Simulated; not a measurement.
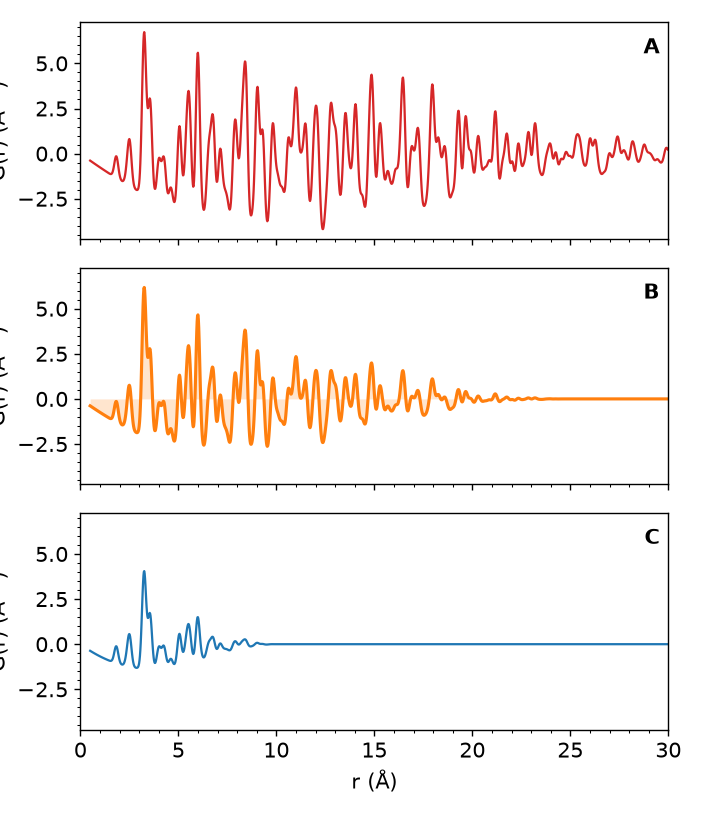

Computed X-ray G(r), with each pair weighted by the product of the atomic numbers (X-ray weights at Q = 0) and a uniform peak width σ = 0.10 Å, for spherical particles of Ca2ZnN2 with the bulk structure: the bulk G(r) is multiplied by the envelope of a sphere of diameter D, 1 − 3r/2D + r³/2D³, with no surface relaxation. The number density is 0.0629 atoms per Å³. Structure used: the geometry relaxed (final pressure about 1.8 GPa) with the program, DFT, PAW plane waves, pbe.

Question: The diameters are 10, 25 and 40 Å. Which curve belongs to which?

Answer: curve A: 40 Å; curve B: 25 Å; curve C: 10 Å. The smaller the particle, the sooner the oscillations die out.

Time and hardware: the run behind this (5 atoms in its input) took 43 s (wall time) on 2 threads (processor not recorded). The program was a development build.
